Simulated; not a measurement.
A series of calculations on Si

### Scan

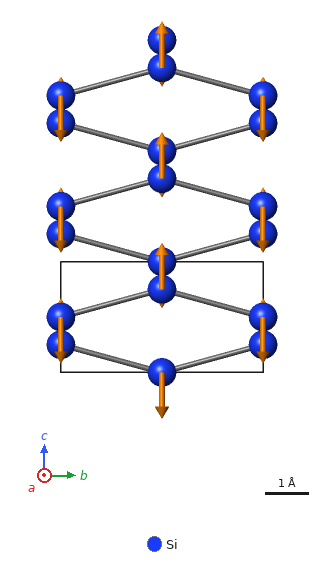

Energy scan for solid Si (I4_1/amd), in which a normal mode at the zone centre is frozen in with the cell fixed, the amplitude being the largest displacement of an atom. The picture shows the reference cell. The orange arrows give the direction of positive displacement. The picture is a ball-and-stick view of the conventional cell (2 times the calculation's cell), repeated 2 × 1 × 3 with one cell outlined, seen along the a axis. Lengths and directions refer to the drawn axes.

Level of theory: DFT LDA, scalar-relativistic, plane waves, PAW. Set-up: plane-wave cutoff 420 eV; k-point mesh 26 × 26 × 26; occupations gaussian; smearing width 0.15 eV; no spin polarisation. Energies (free energies at the smearing named) are counted from the relaxed crystal.

```
Si
1.0
    -2.38242    2.38242    1.30530
     2.38242   -2.38242    1.30530
     2.38242    2.38242   -1.30530
Si
2
Direct
  0.25000 0.75000 0.50000
  0.50000 0.50000 0.00000
```

Q: What energies does the calculation give (the amplitude: −0.3000, −0.2250, −0.1500, −0.0750, 0.0000, 0.0375, 0.0750, 0.1125, 0.1500, 0.1875, 0.2250, 0.2625, 0.3000 Å)?

A:
```tsv
largest displacement (Å)	E − E(ref) (meV/cell)
−0.3000	75.1
−0.2250	58.9
−0.1500	32.3
−0.0750	9.0
0.0000	0.0
0.0375	2.3
0.0750	9.0
0.1125	19.4
0.1500	32.3
0.1875	46.1
0.2250	58.9
0.2625	69.1
0.3000	75.1
```

Points that are alike by symmetry were computed once.

The harmonic wavenumber of the mode is 126 cm⁻¹, a stable vibration. The lowest computed point lies at the amplitude 0.00 Å (0.0 meV/cell). At the ends of the scan the energy is 75.1 meV/cell (−0.30 Å) and 75.1 meV/cell (0.30 Å). The well is symmetric. At the highest point the shortest interatomic distance is 2.38 Å, against 2.47 Å in the reference. The distortion takes the space group from I4_1/amd to Imma.

As a plot (hollow markers are points alike by symmetry):

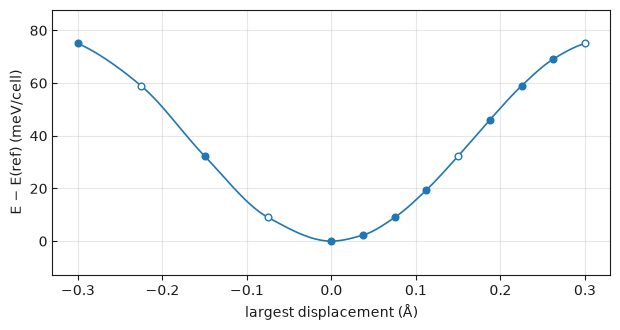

### Scan

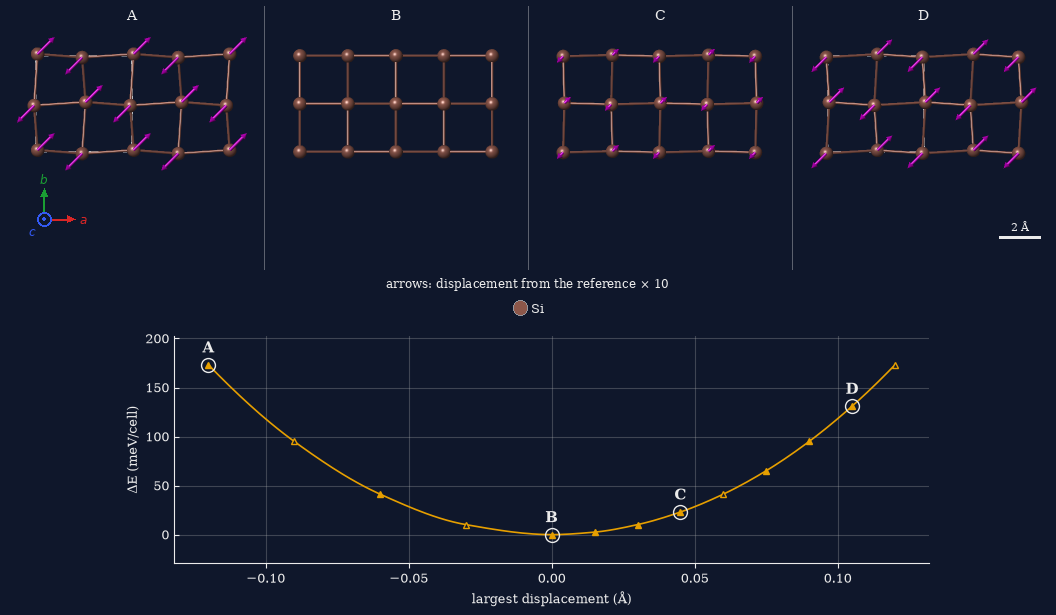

Solid Si (I4_1/amd): a normal mode at the zone centre (one arbitrary combination within a set of 2 degenerate modes) is frozen in with the cell fixed, the amplitude being the largest displacement of an atom. The lettered frames are marked on the plot. Hollow markers are points alike by symmetry, not computed again. The picture is a ball-and-stick view of the conventional cell (2 times the calculation's cell), repeated 2 × 1 × 3 with one cell outlined, seen along the c axis. Purple arrows: displacements from the reference. Lengths and directions refer to the drawn axes.

Method: DFT LDA, scalar-relativistic, plane waves, PAW. Set-up: plane-wave cutoff 420 eV; k-point mesh 26 × 26 × 26; occupations gaussian; smearing width 0.15 eV; no spin polarisation. Energies (free energies at the smearing named) are counted from the relaxed crystal.

What does the scan show?

Answer. The harmonic wavenumber of the mode is 331 cm⁻¹, a stable vibration. The lowest computed point lies at the amplitude 0.00 Å (0.0 meV/cell). The well is symmetric. At the highest point the shortest interatomic distance is 2.31 Å, against 2.47 Å in the reference.

### Energy map

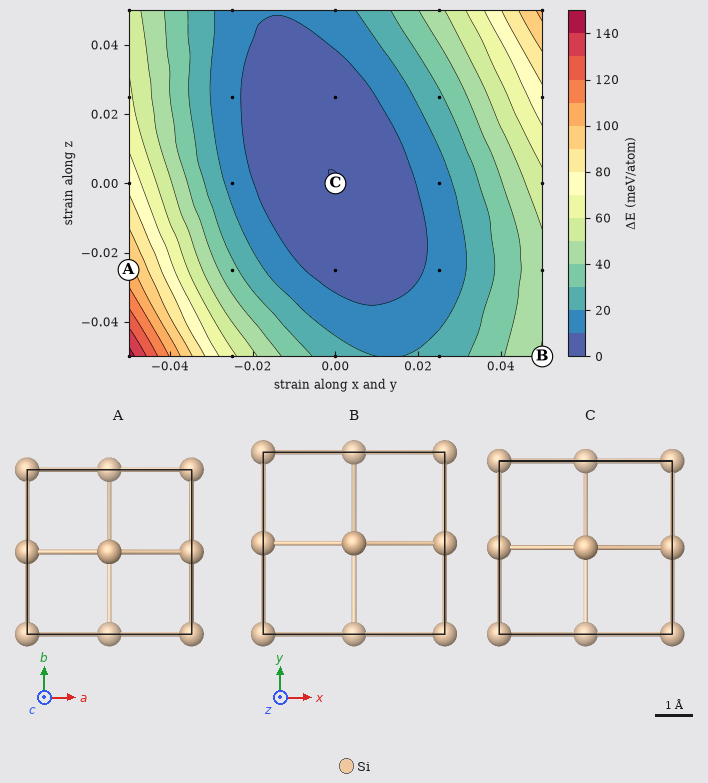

Energy scan for crystalline Si (I4_1/amd), in which the cell is strained equally along x and y and separately along z, with the atoms kept at their fractional coordinates. x, y and z are the Cartesian axes of the input. The map is interpolated between the computed points (dots). The lettered frames are marked on it. A ball-and-stick model of the conventional cell (2 times the calculation's cell), seen along the c axis. Lengths and directions refer to the drawn axes.

All numbers below come from DFT LDA, scalar-relativistic, plane waves, PAW. Set-up: plane-wave cutoff 420 eV; k-point mesh 26 × 26 × 26; occupations gaussian; smearing width 0.15 eV; no spin polarisation. Energies (free energies at the smearing named) are counted from the relaxed crystal.

### Where is the lowest point of the map, and what else does it tell?

In pairs of (strain along x and y; strain along z): the lowest computed point lies at (0.000, 0.000) (0.0 meV/atom), the highest at (−0.050, −0.050) (145.0 meV/atom). The valley is tilted: raising the in-plane strain is made harder by raising the strain along z. Over the ranges scanned the energy rises more along the first axis, the in-plane strain. The pressure runs from −12.3 GPa at (0.050, 0.050) to 25.3 GPa at (−0.050, −0.050). The frames lie at A (−0.050, −0.025): 103.9 meV/atom, B (0.050, −0.050): 50.7 meV/atom, C (0.000, 0.000): 0.0 meV/atom.

### Softest mode

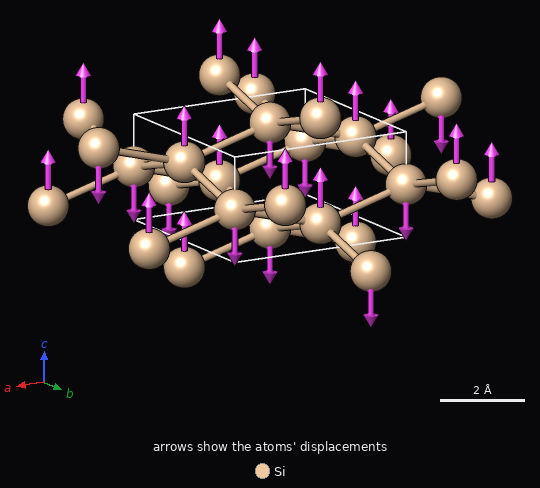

The lowest optical mode of crystalline Si, space group I4₁/amd (No. 141), at the zone centre. The pink arrows give the relative displacements of the atoms. Style: ball-and-stick. Shown: the conventional cell (2 times the calculation's cell), from a free direction. Lengths and directions refer to the drawn axes.

These are results of DFT LDA, scalar-relativistic, plane waves, PAW, not measurements.

Input
```yaml
crystal:
  lattice:
    - [-2.3824154513, 2.3824154513, 1.3052992358]
    - [2.3824154513, -2.3824154513, 1.3052992358]
    - [2.3824154513, 2.3824154513, -1.3052992358]
  atoms:
    - { symbol: Si, position: [0.25, 0.75, 0.5] }
    - { symbol: Si, position: [0.5, 0.5, 0.0] }
basis:
  ecutwfc: 420
kpoints:
  mp_grid: { grid: [26, 26, 26] }
hamiltonian:
  xc: lda
scf:
  occupations: { method: gaussian, width: 0.15 }
output:
  eigenvalues: true
phonons:
  method: fd
  supercell: [1, 1, 1]
  amplitude: 0.02
  eigenvectors: true
  dielectric: false
```

Launched with:
```bash
dft run input.yaml --threads 2 --pin off --max-ram 5120MiB --backend cpu --events-out ev --progress --plain --runs-dir out
```

Question: Is the structure stable against all modes at this point?

Answer: Yes: this softest mode has a real frequency, and so have all others here. That speaks for this wave vector alone: the rest of the zone isn't judged here. This is the B₁g mode at 15.7 meV, the lowest optical level, Raman-active by symmetry. All motion is along c; atoms of one kind move against one another, with no net shift of their sublattice; it mainly bends the Si–Si bonds.

Wall times, where recorded: LDA single point (40 runs, 2 atoms), 6.5 to 38 s each; LDA phonon run, 98 s. They ran on 2 threads of virtual AMD Turin (Zen 5). This isn't a like-for-like benchmark. The hosts were shared with other jobs. The program was a development build.
